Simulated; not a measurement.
System: CO₂, space group I-42d, 6 atoms in the primitive cell.

```cif
data_structure
_symmetry_space_group_name_H-M 'I-42d'
_symmetry_Int_Tables_number 122
_cell_length_a 3.9495
_cell_length_b 3.9495
_cell_length_c 6.0281
_cell_angle_alpha 90.000
_cell_angle_beta 90.000
_cell_angle_gamma 90.000
_cell_volume 94.03
loop_
_atom_site_label
_atom_site_type_symbol
_atom_site_symmetry_multiplicity
_atom_site_Wyckoff_symbol
_atom_site_fract_x
_atom_site_fract_y
_atom_site_fract_z
_atom_site_occupancy
O1 O 8 d 0.83480 0.75000 0.12500 1
C1 C 4 a 0.00000 0.00000 0.00000 1
```

Computed with an electronic-structure code: PBEsol, built-in PAW, no spin polarisation, no spin-orbit coupling, 9×9×9 k mesh, 420 eV cutoff, Fermi-Dirac smearing of 0.05 eV.

What does the calculation give for the electronic structure? The path is Γ–X–Y–Σ–Γ–Z–Σ1–N–P–Y1–Z|X–P.

The bands leave a gap. The gap along this path is 7.59 eV and indirect, from the valence-band top at Z to the conduction-band bottom at Γ; the smallest direct gap is 8.05 eV, at Γ. At N the top valence band lies only 0.01 eV lower. Two bands meet at the valence-band top at Z: it is doubly degenerate (spin aside). The top valence band spans 0.7 eV and the lowest conduction band 1.4 eV. The direct gaps are 9.39 eV at P, 8.93 eV at Y1 and 8.14 eV at Σ.

The PAW data sets were made with another functional. LDA, GGA and most meta-GGA functionals understate gaps. The cell is at −7 GPa in this functional. The cell comes from a database of computed structures, and whether it is the stable form of this composition wasn't checked. In reduced coordinates of the cell that was run, X is (0.5, −0.5, 0), Y is (0.5, −0.5, 0.215), Σ is (0.357, −0.357, 0.357), Z is (0.5, 0.5, −0.5), Σ1 is (0.643, 0.357, −0.357), N is (0.5, 0, 0), P is (0.75, −0.25, −0.25) and Y1 is (0.785, 0.215, −0.5).

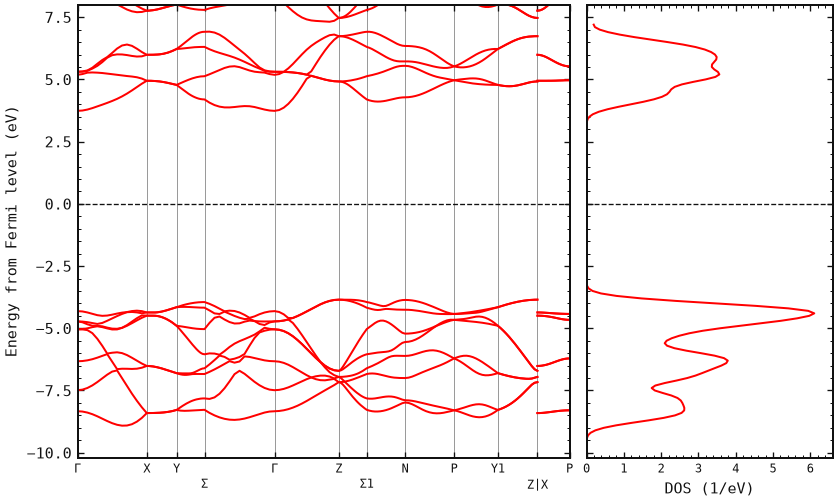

Band structure and density of states. Energies are counted from the Fermi level. The DOS curve is built from the levels of the k mesh with Gaussians 0.55 eV wide, which also blur the band edges; ripples of that width can come from the mesh.

Run time: the PBEsol band structure behind this (6 atoms in its input) took 11 s on 2 threads of Intel Xeon at 2.7 GHz, with a peak memory of 0.43 GiB. Launch command: `dft run input.yaml --threads 2 --pin off --max-ram 5632MiB --backend cpu --events-out ev --progress --plain --runs-dir out`. The host was shared with other jobs. The program was a development build.
